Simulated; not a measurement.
## Run report: Zn24O23 (charge +2), geometry relaxation (part 3 of 3)

The same run, continued: Zn24O23 (defect cell, 47 atoms in the cell, total charge +2); DFT PBE, scalar-relativistic, plane waves, PAW, no spin polarisation; cutoff 420 eV, 1×1×1 k-mesh, Gaussian smearing of 0.01 eV. The structure derives from a Materials Project entry. It belongs to a series of runs on one base structure; here: O vacancy (site b), charge +2, atoms relaxed at the host's cell.

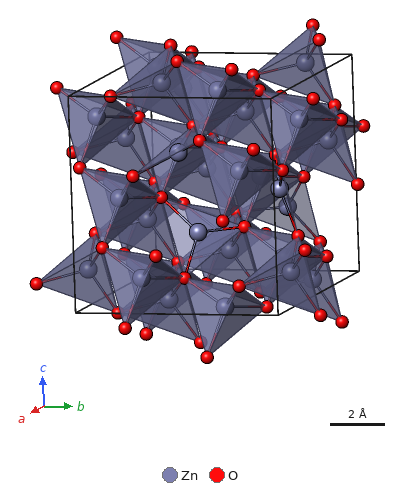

The geometry at step 3 of the log (polyhedral view of the cell of the calculation, seen slightly off an axis; polyhedra are completed across the faces of the cell).

Trajectory as extended XYZ, continued:
```
47
Lattice="-3.2794 -5.6801 5.2932 6.5588 -0.0000 5.2932 -3.2794 5.6801 5.2932" Properties=species:S:1:pos:R:3:forces:R:3 step=2 energy=-92730.12591
Zn    0.0000   -1.8934    7.5064    0.0000   0.0000  -0.1045
Zn   -1.6475    0.9634    7.9242    0.0010   0.0127  -0.0162
Zn    1.6646   -4.7212    7.9613    0.0180   0.0132   0.0051
Zn    3.2977   -1.8950    7.9242    0.0105  -0.0072  -0.0162
Zn   -3.2813   -1.9211    7.9613    0.0024  -0.0222   0.0051
Zn    1.6291    0.9316    2.6310   -0.0115  -0.0055  -0.0162
Zn    1.6166    0.9622    7.9613   -0.0204   0.0090   0.0051
Zn   -4.9282    0.9724    7.9737   -0.0083   0.0207   0.0062
Zn   -0.0177    3.7660    7.9737   -0.0138  -0.0176   0.0062
Zn   -1.6129    0.9417    2.6805    0.0221  -0.0032   0.0062
Zn    3.2794    3.7867    7.9113    0.0000   0.0000   0.0170
Zn    0.0000   -1.8934    2.6571    0.0000   0.0000  -0.0269
Zn   -1.6318   -0.9219    5.2596    0.0060   0.0221  -0.0345
Zn   -3.2591    1.9432    5.3135    0.0188   0.0289  -0.0007
Zn   -0.0255   -3.7922    5.2596   -0.0222  -0.0058  -0.0345
Zn    1.6572   -0.9660    5.2596    0.0162  -0.0163  -0.0345
Zn    1.9890   -0.7403   10.7227    0.0987   0.0615   0.0331
Zn   -3.2683   -3.7938    5.3252    0.0058  -0.0072   0.0081
Zn   -0.0117    1.8873    5.3252   -0.0091  -0.0015   0.0081
Zn    0.0006    1.9065   10.6184    0.0033   0.0086   0.0081
Zn   -1.6930    4.7261    5.3135   -0.0344   0.0018  -0.0007
Zn    3.2835    1.4877    5.4295    0.0039  -0.1163   0.0331
Zn   -1.9931   -0.7474   10.7227   -0.1027   0.0547   0.0331
Zn    4.9521   -0.9892    5.3135    0.0157  -0.0307  -0.0007
O    -1.6288    0.9593    9.9313    0.0042  -0.0613   0.0250
O     1.6621   -4.7446    9.9460   -0.0518   0.0493   0.0097
O     3.2849   -1.9091    9.9313   -0.0552   0.0270   0.0250
O    -3.3003   -1.9072    9.9460    0.0686   0.0202   0.0097
O     1.6233    0.9498    4.6381    0.0510   0.0343   0.0250
O     1.6382    0.9717    9.9460   -0.0168  -0.0696   0.0097
O    -4.9251    0.9324    9.9582    0.0114   0.0068   0.0045
O     0.0154    3.7886    9.9582   -0.0116   0.0064   0.0045
O    -1.6490    0.9590    4.6650    0.0002  -0.0133   0.0045
O     3.2794    3.7867    9.8999    0.0000   0.0000   0.0051
O     0.0000   -1.8934    4.6786    0.0000   0.0000   0.0503
O    -1.6602   -0.9440    7.3014    0.0388  -0.0231   0.0317
O    -3.2906    1.8962    7.3047    0.0028  -0.0104   0.0042
O     0.0079   -3.8058    7.3014    0.0006   0.0451   0.0317
O     1.6523   -0.9303    7.3014   -0.0394  -0.0220   0.0317
O     1.6439   -0.9403   12.5966   -0.0112  -0.0139  -0.0632
O    -3.2765   -3.7861    7.3075   -0.0024   0.0075   0.0069
O    -0.0009    1.8905    7.3075    0.0077  -0.0017   0.0069
O    -0.0020    1.8956   12.6007   -0.0053  -0.0058   0.0069
O    -1.6366    4.7222    7.3047    0.0076   0.0076   0.0042
O     3.2828    1.8865    7.3033   -0.0064   0.0166  -0.0632
O    -1.6473   -0.9462   12.5966    0.0176  -0.0027  -0.0632
O     4.9272   -0.9384    7.3047   -0.0104   0.0028   0.0042
47
Lattice="-3.2794 -5.6801 5.2932 6.5588 -0.0000 5.2932 -3.2794 5.6801 5.2932" Properties=species:S:1:pos:R:3:forces:R:3 step=3 energy=-92730.13411
Zn    0.0000   -1.8934    7.4768    0.0000   0.0000  -0.0016
Zn   -1.6473    0.9622    7.9231    0.0070  -0.0114  -0.0022
Zn    1.6643   -4.7190    7.9642   -0.0021   0.0098   0.0100
Zn    3.2966   -1.8945    7.9231   -0.0134  -0.0003  -0.0022
Zn   -3.2792   -1.9219    7.9642    0.0095  -0.0031   0.0100
Zn    1.6301    0.9324    2.6298    0.0064   0.0118  -0.0022
Zn    1.6149    0.9608    7.9642   -0.0074  -0.0067   0.0100
Zn   -4.9298    0.9736    7.9748   -0.0102   0.0015   0.0005
Zn   -0.0180    3.7640    7.9748    0.0039  -0.0096   0.0005
Zn   -1.6110    0.9425    2.6816    0.0064   0.0081   0.0005
Zn    3.2794    3.7867    7.9081    0.0000   0.0000  -0.0213
Zn    0.0000   -1.8934    2.6555    0.0000   0.0000  -0.0159
Zn   -1.6312   -0.9183    5.2539   -0.0011   0.0089  -0.0176
Zn   -3.2565    1.9472    5.3133    0.0063   0.0148  -0.0052
Zn   -0.0288   -3.7935    5.2539   -0.0071  -0.0054  -0.0176
Zn    1.6600   -0.9683    5.2539    0.0083  -0.0035  -0.0176
Zn    2.0151   -0.7249   10.7338   -0.0010   0.0000   0.0028
Zn   -3.2700   -3.7921    5.3275   -0.0087   0.0066   0.0017
Zn   -0.0094    1.8879    5.3275    0.0101   0.0042   0.0017
Zn    0.0000    1.9042   10.6208   -0.0014  -0.0108   0.0017
Zn   -1.6978    4.7263    5.3133   -0.0159  -0.0020  -0.0052
Zn    3.2838    1.4574    5.4406    0.0005   0.0009   0.0028
Zn   -2.0194   -0.7325   10.7338    0.0005  -0.0009   0.0028
Zn    4.9543   -0.9935    5.3133    0.0097  -0.0128  -0.0052
O    -1.6302    0.9586    9.9312    0.0007  -0.0055   0.0040
O     1.6623   -4.7460    9.9484   -0.0071   0.0111  -0.0025
O     3.2850   -1.9076    9.9312   -0.0052   0.0021   0.0040
O    -3.3016   -1.9066    9.9484    0.0132   0.0006  -0.0025
O     1.6246    0.9489    4.6380    0.0044   0.0034   0.0040
O     1.6394    0.9726    9.9484   -0.0061  -0.0117  -0.0025
O    -4.9288    0.9326    9.9585    0.0099   0.0024   0.0020
O     0.0171    3.7854    9.9585   -0.0070   0.0073   0.0020
O    -1.6471    0.9621    4.6653   -0.0029  -0.0098   0.0020
O     3.2794    3.7867    9.8961    0.0000   0.0000   0.0148
O     0.0000   -1.8934    4.6801    0.0000   0.0000   0.0234
O    -1.6600   -0.9446    7.2975   -0.0020   0.0032   0.0102
O    -3.2907    1.8953    7.3049   -0.0009   0.0041   0.0030
O     0.0084   -3.8054    7.2975   -0.0018  -0.0033   0.0102
O     1.6517   -0.9301    7.2975    0.0037   0.0001   0.0102
O     1.6459   -0.9404   12.5975   -0.0059  -0.0017  -0.0073
O    -3.2757   -3.7851    7.3094   -0.0032  -0.0037   0.0009
O    -0.0005    1.8893    7.3094   -0.0016   0.0046   0.0009
O    -0.0033    1.8958   12.6027    0.0048  -0.0009   0.0009
O    -1.6357    4.7226    7.3049   -0.0031  -0.0029   0.0030
O     3.2817    1.8849    7.3043    0.0014   0.0060  -0.0073
O    -1.6482   -0.9445   12.5975    0.0044  -0.0042  -0.0073
O     4.9265   -0.9378    7.3049    0.0040  -0.0012   0.0030
47
Lattice="-3.2794 -5.6801 5.2932 6.5588 -0.0000 5.2932 -3.2794 5.6801 5.2932" Properties=species:S:1:pos:R:3:forces:R:3 step=4 energy=-92730.13411
Zn    0.0000   -1.8934    7.4768    0.0000   0.0000  -0.0017
Zn   -1.6473    0.9622    7.9231    0.0070  -0.0114  -0.0022
Zn    1.6643   -4.7190    7.9642   -0.0021   0.0098   0.0099
Zn    3.2966   -1.8945    7.9231   -0.0134  -0.0003  -0.0022
Zn   -3.2792   -1.9219    7.9642    0.0095  -0.0031   0.0099
Zn    1.6301    0.9324    2.6298    0.0064   0.0118  -0.0022
Zn    1.6149    0.9608    7.9642   -0.0074  -0.0067   0.0099
Zn   -4.9298    0.9736    7.9748   -0.0102   0.0015   0.0005
Zn   -0.0180    3.7640    7.9748    0.0039  -0.0096   0.0005
Zn   -1.6110    0.9425    2.6816    0.0064   0.0081   0.0005
Zn    3.2794    3.7867    7.9081    0.0000   0.0000  -0.0213
Zn    0.0000   -1.8934    2.6555    0.0000   0.0000  -0.0159
Zn   -1.6312   -0.9183    5.2539   -0.0011   0.0089  -0.0176
Zn   -3.2565    1.9472    5.3133    0.0062   0.0148  -0.0052
Zn   -0.0288   -3.7935    5.2539   -0.0071  -0.0054  -0.0176
Zn    1.6600   -0.9683    5.2539    0.0083  -0.0035  -0.0176
Zn    2.0151   -0.7249   10.7338   -0.0010   0.0000   0.0028
Zn   -3.2700   -3.7921    5.3275   -0.0087   0.0066   0.0017
Zn   -0.0094    1.8879    5.3275    0.0100   0.0042   0.0017
Zn    0.0000    1.9042   10.6208   -0.0014  -0.0108   0.0017
Zn   -1.6978    4.7263    5.3133   -0.0159  -0.0020  -0.0052
Zn    3.2838    1.4574    5.4406    0.0005   0.0008   0.0028
Zn   -2.0194   -0.7325   10.7338    0.0005  -0.0008   0.0028
Zn    4.9543   -0.9935    5.3133    0.0097  -0.0128  -0.0052
O    -1.6302    0.9586    9.9312    0.0008  -0.0055   0.0040
O     1.6623   -4.7460    9.9484   -0.0071   0.0112  -0.0025
O     3.2850   -1.9076    9.9312   -0.0052   0.0021   0.0040
O    -3.3016   -1.9066    9.9484    0.0132   0.0006  -0.0025
O     1.6246    0.9489    4.6380    0.0044   0.0034   0.0040
O     1.6394    0.9726    9.9484   -0.0061  -0.0117  -0.0025
O    -4.9288    0.9326    9.9585    0.0099   0.0024   0.0020
O     0.0171    3.7854    9.9585   -0.0070   0.0073   0.0020
O    -1.6471    0.9621    4.6653   -0.0029  -0.0098   0.0020
O     3.2794    3.7867    9.8961    0.0000   0.0000   0.0148
O     0.0000   -1.8934    4.6801    0.0000   0.0000   0.0234
O    -1.6600   -0.9446    7.2975   -0.0020   0.0032   0.0102
O    -3.2907    1.8953    7.3049   -0.0009   0.0041   0.0030
O     0.0084   -3.8054    7.2975   -0.0018  -0.0033   0.0102
O     1.6517   -0.9301    7.2975    0.0037   0.0001   0.0102
O     1.6459   -0.9404   12.5975   -0.0059  -0.0017  -0.0073
O    -3.2757   -3.7851    7.3094   -0.0032  -0.0037   0.0009
O    -0.0005    1.8893    7.3094   -0.0016   0.0046   0.0009
O    -0.0033    1.8958   12.6027    0.0048  -0.0009   0.0009
O    -1.6357    4.7226    7.3049   -0.0031  -0.0029   0.0030
O     3.2817    1.8849    7.3043    0.0014   0.0060  -0.0073
O    -1.6482   -0.9445   12.5975    0.0044  -0.0042  -0.0073
O     4.9265   -0.9378    7.3049    0.0040  -0.0012   0.0030
```

Results in brief:

| quantity | value |
| --- | --- |
| outcome | converged |
| electrons treated | 424 |
| free energy | −92730.1341 eV |
| Fermi energy | 6.903 eV |
| gap on the k-point mesh | 0.63 eV |
| final volume | 591.59 Å³ |
| largest force (length of the vector) at the end | 0.023 eV/Å |
| hardware | 4 threads of Intel Xeon @ 2.50GHz (Skylake/Cascade Lake), 189 GiB of memory available, shared host |
| wall time | 56 s (CPU time 2 min) |
| peak memory | 0.84 GiB |

Notes:

The k-point mesh is coarse (a preliminary or cheap run), so energies and forces are approximate. The cell is charged and computed with a neutralising background, so its energy and pressure depend on the cell and aren't those of a real crystal. The mesh needn't hold the band edges, so the true gap of this method can differ.
